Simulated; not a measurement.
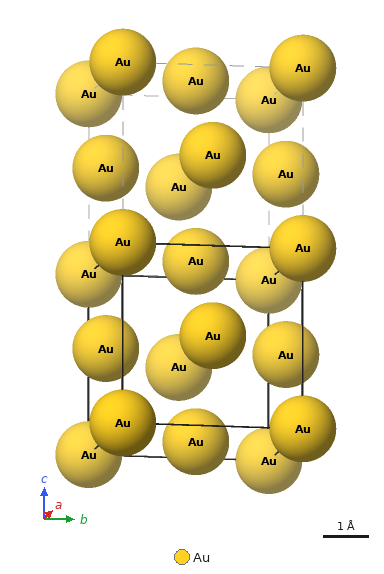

Spheres-only drawing of the structure, looking from a general direction. The solid frame is a single conventional unit cell within a 1×1×2 block. Cell: a = 4.158 Å, b = 4.158 Å, c = 4.158 Å, α = 90.00°, β = 90.00°, γ = 90.00°.

The element is gold. The atoms follow space group Fm-3m (No. 225); the Bravais lattice is face-centred cubic. This arrangement goes by the name face-centred cubic (Cu type). The cell holds four atoms. Each Au atom is coordinated by twelve Au in a cuboctahedral arrangement at about 2.9 Å.

The structure was taken from a structure based on an entry of the Crystallography Open Database. Earlier steps of the study, as a rule a relaxation of our own, may have changed the cell and positions, so they can lie some per cent off the listed ones. It was the input of a calculation with the program.

A run of the PBE single point behind this (2 atoms in its input) needed 6.5 s of wall time on 4 threads of Intel Xeon at 2.5 GHz (Skylake/Cascade Lake), with a peak memory of 0.4 GiB. The host was shared with other jobs. The program was a development build.
